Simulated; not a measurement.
**Single-point calculation, with input and output: Zn16Se32F (part 1 of 2)**

The run: single-point calculation of Zn16Se32F (defect cell, 49 atoms in the cell). Method and program: DFT PBE, scalar-relativistic, plane waves, PAW, spin-polarised.

The structure derives from a Materials Project entry.

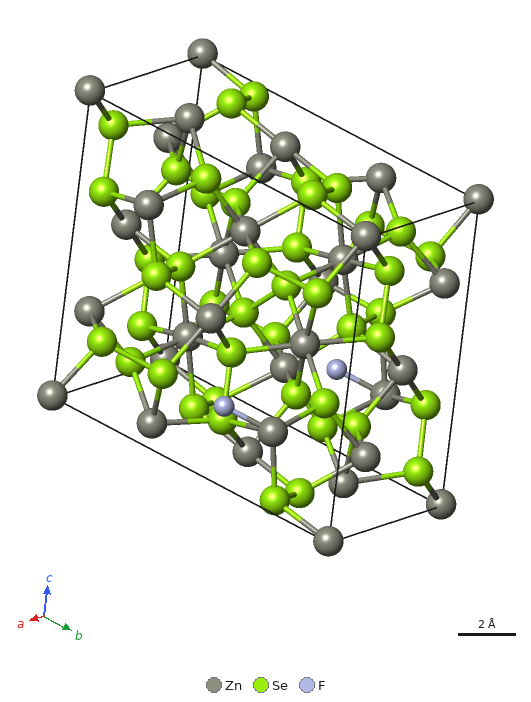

Fig. 1: The structure as given in the input (ball-and-stick view of the cell of the calculation, seen slightly off an axis). An atom can appear more than once, as a periodic image.

**Results in brief**

- outcome: converged
- electrons treated: 711
- free energy: −228936.8662 eV
- Fermi energy: 8.980 eV
- gap on the k-point mesh: none (metallic)
- net moment of the cell: 0.01 μB
- integrated absolute moment: 0.01 μB
- largest force (length of the vector): 0.054 eV/Å
- hardware: 8 threads of Arm Neoverse V2, 24 GiB of memory available, shared host
- wall time: 27 s (CPU time 3.2 min)
- peak memory: 3.6 GiB

**Remarks**

Warnings of the run: no lower state was ruled out. The k-point mesh may be coarse for a cell of this size, so the results may not be converged.

**The input**
```yaml
crystal:
  lattice:
    - [-6.374129, 6.374129, 6.374129]
    - [6.374129, -6.374129, 6.374129]
    - [6.374129, 6.374129, -6.374129]
  atoms:
    - { symbol: Zn, position: [0.7501459983, 0.2564630258, 0.007116722] }
    - { symbol: Zn, position: [0.2568528884, 0.7518021164, -0.0115887757] }
    - { symbol: Zn, position: [0.2476459373, 0.2447592132, 0.4964564834] }
    - { symbol: Zn, position: [0.7491540592, 0.7431628403, 0.4998126853] }
    - { symbol: Zn, position: [0.7568235338, -0.0005081985, 0.2525725775] }
    - { symbol: Zn, position: [0.2460415538, 0.5010509468, 0.2446737592] }
    - { symbol: Zn, position: [0.2643061525, 0.0146831259, 0.7691888342] }
    - { symbol: Zn, position: [0.7532580236, 0.4947404137, 0.7507531796] }
    - { symbol: Zn, position: [0.5035782201, 0.2508788435, 0.259378957] }
    - { symbol: Zn, position: [0.0019773778, 0.7635444114, 0.251634036] }
    - { symbol: Zn, position: [-0.0060231554, 0.2435342364, 0.7459561985] }
    - { symbol: Zn, position: [0.5073887051, 0.7489966364, 0.7491820887] }
    - { symbol: Zn, position: [0.0003356334, -0.0017871959, 0.0052693468] }
    - { symbol: Zn, position: [0.4833384234, 0.4961834528, -0.0040475598] }
    - { symbol: Zn, position: [0.5023848096, -0.0046846142, 0.5036657868] }
    - { symbol: Zn, position: [0.0080665278, 0.5078446236, 0.502579432] }
    - { symbol: Se, position: [0.131487695, 0.238839881, -0.0044790106] }
    - { symbol: Se, position: [0.6426331635, 0.7484708452, 0.0004546815] }
    - { symbol: Se, position: [0.6443501788, 0.2482170514, 0.5042475978] }
    - { symbol: Se, position: [0.1633979497, 0.772969933, 0.544253321] }
    - { symbol: Se, position: [0.2523961051, -0.0005296769, 0.1433666956] }
    - { symbol: Se, position: [0.7083287685, 0.4797833059, 0.1201598268] }
    - { symbol: Se, position: [0.7490842057, -0.0042496571, 0.6416112504] }
    - { symbol: Se, position: [0.2573068624, 0.4947751321, 0.6373573058] }
    - { symbol: Se, position: [0.0015896097, 0.1447495193, 0.2514544798] }
    - { symbol: Se, position: [0.4992233186, 0.6417403804, 0.2551184661] }
    - { symbol: Se, position: [0.5078196193, 0.1439481766, 0.7537173448] }
    - { symbol: Se, position: [-0.0023000112, 0.637916304, 0.7451961669] }
    - { symbol: Se, position: [0.6155941636, 0.108648023, 0.1214052106] }
    - { symbol: Se, position: [0.1327923852, 0.6113470797, 0.089511835] }
    - { symbol: Se, position: [0.1096358641, 0.107533189, 0.6102714057] }
    - { symbol: Se, position: [0.6115606361, 0.605513737, 0.6087156174] }
    - { symbol: Se, position: [0.3545689963, 0.2477981951, 0.0038399904] }
    - { symbol: Se, position: [0.8614483814, 0.7474414527, 0.0030597839] }
    - { symbol: Se, position: [0.8626613527, 0.2513963725, 0.5018085931] }
    - { symbol: Se, position: [0.3600434329, 0.7522928263, 0.5086950163] }
    - { symbol: Se, position: [0.2501334599, -0.0038759122, 0.3598123986] }
    - { symbol: Se, position: [0.7438748215, 0.4948393918, 0.3523943438] }
    - { symbol: Se, position: [0.7514030347, 0.0011059728, 0.862241594] }
    - { symbol: Se, position: [0.2492291889, 0.4956011599, 0.8521874016] }
    - { symbol: Se, position: [0.0015443916, 0.3647849336, 0.2515108554] }
    - { symbol: Se, position: [0.5049621714, 0.8613468727, 0.255889441] }
    - { symbol: Se, position: [0.5028237148, 0.357800591, 0.747997357] }
    - { symbol: Se, position: [-0.0031854998, 0.8567111117, 0.7501377047] }
    - { symbol: Se, position: [0.3908622892, 0.3902553654, 0.3904866354] }
    - { symbol: Se, position: [0.8932595292, 0.8875825504, 0.3915347446] }
    - { symbol: Se, position: [0.9005125107, 0.3939940604, 0.8931008697] }
    - { symbol: Se, position: [0.4007663038, 0.8947096804, 0.8979924284] }
    - { symbol: F, position: [0.0013117633, 0.5871349823, 0.2511179] }
magnetization:
  spin_polarized: true
basis:
  ecutwfc: 420
  fft_grid_basis: typed
kpoints:
  mp_grid: { grid: [1, 1, 1] }
hamiltonian:
  xc: pbe
  pseudopotentials: { kind: paw }
scf:
  occupations: { method: gaussian, width: 0.05 }
  n_extra_bands: 18
output:
  forces: true
  stress: false
  eigenvalues: true
  bader: false
  write_density: false
  volumetric_format: npy
  populations: true
  band_densities:
    - { e_range: [-0.25, 0.25] }
    - { e_range: [-1.2, 0.0] }
    - { e_range: [0.0, 1.2] }
    - { e_range: [-0.05, 0.01] }
    - { e_range: [-0.68, -0.5] }
    - { e_range: [0.99, 1.59] }
    - { e_range: [-1.85, -0.9] }
  dos:
    e_range: [-30, 8]
    de: 0.02
    method: { smearing: { sigma: 0.03, scheme: gaussian } }
    projected: { site_lists: { F: [F], Se: [Se], Zn: [Zn] } }
checkpoint:
  read: start.run
  write: ck
  compress: false
  write_wavefunctions: false
  write_every: 100000
```

Launched with:
```bash
dft run input.yaml --threads 8 --pin off --max-ram 16384MiB --backend cpu --events-out ev --progress --plain --runs-dir out
```

**What the program printed**
```
Warning: checkpoint.read: spin seed differs: saved eff9dc25dbfc…, current 4e2197ed297b…; the loaded state replaces the seed-built initial guess (but the starting_ns of a DFT+U solve that opens without the state's occupation matrices), so the run may converge into the producing seed's basin, or, where the symmetry group that follows from this deck's starting moments and starting_ns does not hold the saved magnetisation, lose that magnetisation at its first build. Where atoms have moved since the state was saved, this difference can also decide whether moments are moved with them. A self-consistent run of this deck without the state starts from its starting moments and, under a DFT+U term, its starting_ns
scf.n_extra_bands = 18 over 356 filled bands (N_el = 711.0): the run solves 374 bands
Engine: dft, aarch64-unknown-linux-gnu
Pseudopotentials: kind: paw
Pseudopotential: Zn, paw, valence charge 12, recommended cutoff 420 eV (normal), Zn.paw
Pseudopotential: Se, paw, valence charge 16, recommended cutoff 420 eV (normal), Se.paw
Pseudopotential: F, paw, valence charge 7, recommended cutoff 420 eV (normal), F.paw
Functional definition: PBE
  parameter kappa = 0.804
  parameter beta = 0.06672455060314922
  exchange = pbe_x(kappa = kappa, mu = beta*pi^2/3)
  correlation = pbe_c(beta = beta)
Crystal: 49 atoms, lattice volume = 1035.911 Å³
Basis set: ecut = 420 eV, 20209 PW (Γ), exchange–correlation on 150×150×150 points (8 copies of the dense FFT grid, shifted against one another)
Bands: 374, of which v1, the nominal top of the filled ones, is band 356 counted from 1 (355 counted from 0)
Symmetry: 1 space group operations
Space group: P1 (ITA 1), of the structure as read, at distance tolerance 1.0e-4 Å
k-points: 1
Non-local potential: Zn, projectors of the file, l = 0: 2, l = 1: 2, l = 2: 3, l = 3: 1
Non-local potential: Se, projectors of the file, l = 0: 2, l = 1: 2, l = 2: 3, l = 3: 1
Non-local potential: F, projectors of the file, l = 0: 2, l = 1: 2, l = 2: 1
PAW form: soft (Blöchl's): semilocal exchange-correlation on the pseudo side does not see the compensation charge
PAW one-centre angular grid: Zn, 590 points (default); XC on 64 Gauss nodes
PAW one-centre angular grid: Se, 590 points (default); XC on 64 Gauss nodes
PAW one-centre angular grid: F, 110 points (default); XC on 64 Gauss nodes
Initial density: read from a saved state, or passed on in memory by an earlier SCF of this step, an earlier step, the calling program or the single point that the run made first
Stability of the state it starts from, as read at its close in the collinear treatment: not read negative (Ritz values of 1 − χ₀K, real part plus size of imaginary part, from 0.90 to 1.0, by its mixing steps under no symmetry); its run was given moments
Initial wavefunctions: pseudopotential atomic-orbital guess
Functional: x = pbe(κ = 0.804, μ = 0.2195149727645171), c = pbe(β = 0.06672455060314922)
iter 1 solved again at ethr=9.47e-9 eV; its pass at ethr=3.10e-3 eV (dr2=6.73e-5 eV) is discarded
SCF iter   1: F=—  HF=-228936.866241 eV  |F-HF|=—  |Δ(HF+E_count)|=         —  Δρ=3.41e-6 (↑3.41e-6 ↓2.92e-6)  dr2=5.29e-8  dr2_m=8.20e-8  M=0.006 μB ∫|m|=0.007 μB  β_m=0.30  ethr=9.47e-9  ⟨swp⟩=3.0  Hψ=5286  notcnv=0
preconditioner: auto → Resta (q_TF=auto, 2.562 Å⁻¹)  ε∞=9.3  [insulator: Δε(μ)=1.043 eV  Ē_g=7.940 eV  σ=0.050 eV  W_gap=0.75  n_scr=320 (ndim 8)  ℏωp=22.8 eV  f_vac=0.010  D(μ)=35.95/eV (n_scr^D=248)  ε∞_Penn≈9.3]
spin=Collinear: Resta preconditioning applied to the charge; magnetization (m = ρ↑ − ρ↓) channel mixes plain (no charge-response kernel on spin).
SCF iter   2: F=-228936.866242 eV  HF=-228936.866242 eV  |F-HF|=7.75e-8  |Δ(HF+E_count)|=   3.38e-8  Δρ=2.85e-6 (↑2.85e-6 ↓2.66e-6)  dr2=2.04e-8  dr2_m=6.79e-8  M=0.006 μB ∫|m|=0.007 μB  ethr=7.45e-12  ⟨swp⟩=5.0  Hψ=2920  notcnv=0
SCF 1 converged in 2 iterations: F = -228936.866242 eV  dr2 = 2.04e-8
  greatest PAW one-centre occupation: 1.000 electrons in one spin orbital (limit 2), on the Se atom at site 40 (counted from 0), in its partial waves of l = 2
NSCF: frozen V_eff on 1 k-points
SCF converged after 2 iterations
Magnetization: 0.0055 μB (355.5028 up, 355.4972 down)
Absolute magnetization: 0.0066 μB (∫|ρ↑−ρ↓|, with the PAW one-centre terms)
Spin contamination: 0.0000 ħ² per cell (⟨S²⟩ above its minimum at these occupations)
Per-site moments (μB) at R_I (Å): [(4.975703258966227e-6, 1.086775015791315), (1.6570501269416165e-5, 1.0340161998694473), (9.463379723130724e-6, 1.082040832892946), (9.083750741251623e-6, 1.08819708082904), (9.445945281905196e-6, 1.0828725027656807), (4.587690443876142e-6, 1.0881194377934862), (1.6395147132319384e-5, 1.0341453293574432), (9.102180886162357e-6, 1.088144413277197), (8.560355831712763e-6, 1.0853766554348636), (1.0909331866925271e-5, 0.8016017418425986), (8.541681106700582e-6, 1.0854635409065085), (8.619338768103205e-6, 1.0852281063141063), (9.474696815223021e-6, 1.0832157301073146), (1.6722149481196908e-5, 1.03354389744687), (9.146875105973226e-6, 1.08814951634917), (4.701576444633654e-6, 1.0874720405489715), (0.00010814472660886731, 0.9904111969692794), (9.767387183602182e-5, 0.9942185773744193), (0.00010050837307321629, 0.9933146350336279), (0.0001599365422815544, 0.9898662588577003), (9.735285480820104e-5, 0.9943174833872117), (0.00016295677925726163, 0.989744730682927), (0.00010088574164871295, 0.9933299594928277), (0.000108002461852048, 0.9900487123183096), (0.0001009682101378977, 1.0020530270955073), (0.00011283307302121225, 0.9905052131222905), (0.00011216225486619511, 0.9904497662093531), (0.00011313984995192528, 0.9905380434732873), (0.0001075668411257846, 0.9908003420668421), (0.0001607445833142241, 0.9898346990347828), (9.700836946230414e-5, 0.9945068550396319), (0.00010035927528402976, 0.9932888293913571), (0.0001129982486060954, 0.9904111969692794), (8.72640242531907e-5, 0.9942185773744193), (0.00010650599958934238, 0.9933146350336279), (0.0001096473512120436, 0.9898662588577003), (8.718171575086331e-5, 0.9943174833872117), (0.00011104076237334469, 0.989744730682927), (0.00010755319059658645, 0.9933299594928277), (0.00011178211441989795, 0.9900487123183096), (6.709167150897287e-5, 1.0020530270955073), (0.00011094344585162289, 0.9905052131222905), (0.00011052641159441066, 0.9904497662093531), (0.00011009953491464573, 0.9905380434732873), (0.00010645738665191819, 0.9932888293913571), (8.755967135290284e-5, 0.9945068550396319), (0.00011107505119324757, 0.9898346990347828), (0.00011185685157597476, 0.9908003420668421), (2.7238467324255058e-5, 0.8016017418425986)]
Free energy (F): -228936.866242 eV
Harris-Foulkes:  -228936.866242 eV  (|F-HF|=7.75e-8)
Internal energy: -228936.821302 eV  (E = F + TS)
E sigma→0 (E₀):  -228936.843772 eV
Entropy (-TS):   -0.044939 eV (-0.917 meV/atom)
Fermi energy:    8.979590 eV
--- Per-component energies (eV) ---
  E_band       = -11531.550739
  E_kinetic    = 6071.800692
  E_local      = -101896.424927  (includes V_loc(G=0)·N_el)
  E_nonlocal   = -9111.687473
  E_hartree    = 48476.244501
  E_xc         = -5589.162108
  E_vxc        = -4049.934589  (∫ρ·V_xc dr)
  E_paw        = -90656.992039  (= ΣΔE_a)
  E_vpaw       = 502.224691  (= ΣTr[D̂ρ^β])
  E_aug_tail   = -0.022669  (compensation charges beyond the density's cutoff)
  E_ewald      = -76230.577280
  E_smearing   = -0.044939  (= −TS)
  E_closure    = -0.000000  (closes the sum)
  Σ components = -228936.866242   (vs F -228936.866242, Δ=0.00e0)
```
